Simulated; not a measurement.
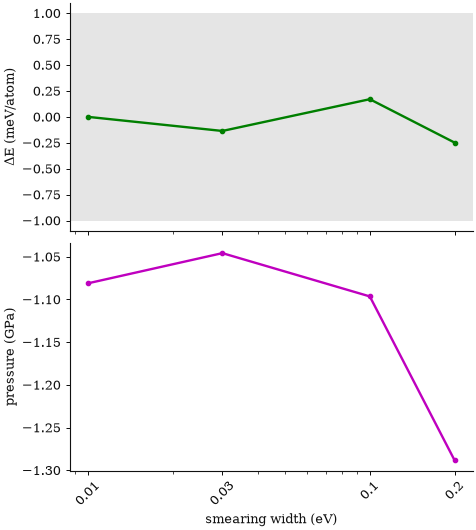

Convergence test: the smearing width is varied and all else is held.
Th (Fm-3m, 1 atom in the cell); DFT, PBE, plane waves (420 eV) with PAW, scalar-relativistic; 11×11×11 k-mesh, Methfessel–Paxton smearing.
ΔE is the free energy less its value at the smallest setting, 0.01 eV.
Dashed lines or grey bands mark the tolerance: 1 meV/atom.

Q: From which setting is the free energy converged to 1 meV/atom?

A: The free energy is within 1 meV/atom of the smallest setting's value at every setting shown, 0.2 eV included. The largest deviation is 0.2 meV/atom.

Q: How does the pressure behave (tolerance 0.1 GPa)?

A: The pressure is within 0.1 GPa of the smallest setting's value from 0.1 eV down. It is −1.29 GPa at 0.2 eV and −1.08 GPa at 0.01 eV.

Timing: 4 timed runs behind this needed 1.7 to 2.3 s of wall time each, on one thread of Intel Xeon Platinum 8259CL (Skylake/Cascade Lake). The hosts were shared, and the program was a development build.
